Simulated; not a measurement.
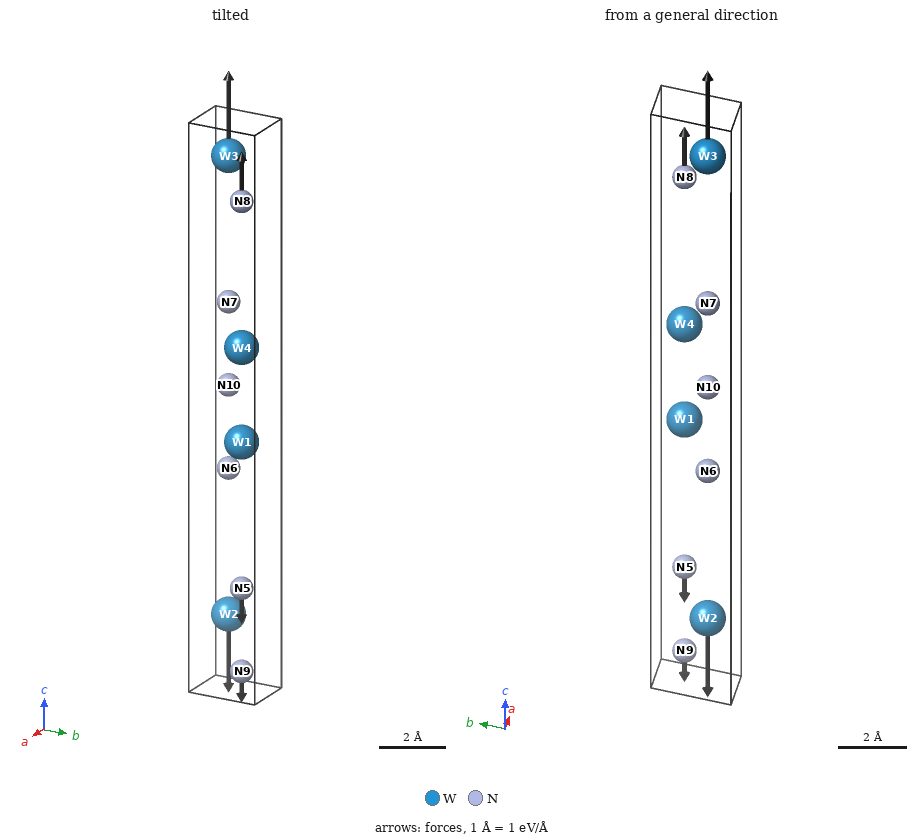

The crystal in a spheres-only representation, seen slightly off an axis and from a general direction. Lines trace the edges of the simulation cell. The arrows are the computed forces on the atoms.

System: W2N3. Run with DFT PBE, scalar-relativistic, plane waves, PAW and these settings: a plane-wave cutoff of 420 eV, the zone sampled with 15×15×3 points, Gaussian smearing of 0.15 eV, no spin polarisation.

### Is this an equilibrium geometry?

No. The atoms still feel forces of up to about 2.1 eV/Å, far above a usual threshold of 0.01 to 0.03 eV/Å.

Origin of the cell: a structure listed in the Materials Project. The cell was then strained or its atoms displaced on purpose. It was the input of a calculation with the program.

Run time: the PBE single point behind this (10 atoms in its input) took 13 s of wall time on 2 threads of virtual AMD Turin (Zen 5), with a peak memory of 0.63 GiB. The host was shared, so the time is rough. The program was a development build.
